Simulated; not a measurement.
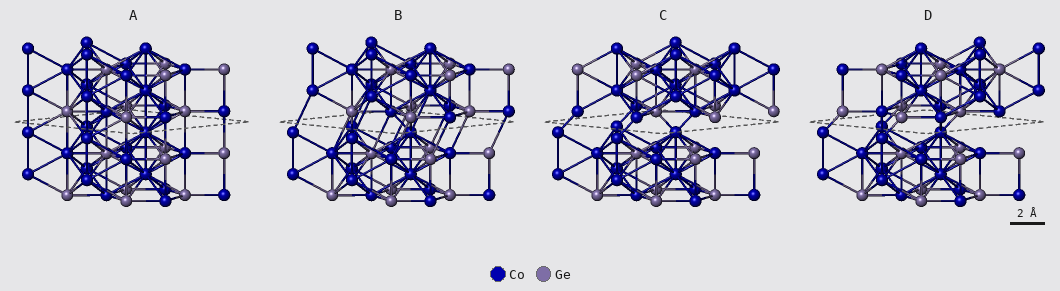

A scan of solid Co₂Ge (P6_3/mmc) along one coordinate. The picture is a ball-and-stick view of the layers on both sides of the dashed plane, seen from the side, nearly along that plane.

Level of theory: DFT PBE, scalar-relativistic, plane waves, PAW. Set-up: plane-wave cutoff 420 eV; k-point mesh 13 × 13 × 5; occupations gaussian; smearing width 0.15 eV; no spin polarisation. Energies (free energies at the smearing named) are counted from the relaxed crystal.

> What is being scanned?

The crystal above a cut along the (0 0 1) plane of the conventional cell (between a plane of Co below and one of Co/Ge above, 1.25 Å apart) is slid rigidly by fractions of an in-plane lattice vector 6.93 Å long (a generalised stacking fault). In the frames the slip is 0.00 (A), 0.167 (B), 0.50 (C), 0.833 (D). One cut stands in each cell, which starts 10.0 Å high; nothing is relaxed, and the dashed outline marks the cut. Their energies are 0 mJ/m², 4549 mJ/m², 9416 mJ/m², 5191 mJ/m².

Time and hardware: 4 of the runs behind this (PBE single point; inputs of 12 atoms) took 50 s to 6 min of wall time each, on 2 threads of Arm Neoverse V1. The hosts were shared, and the program was a development build.
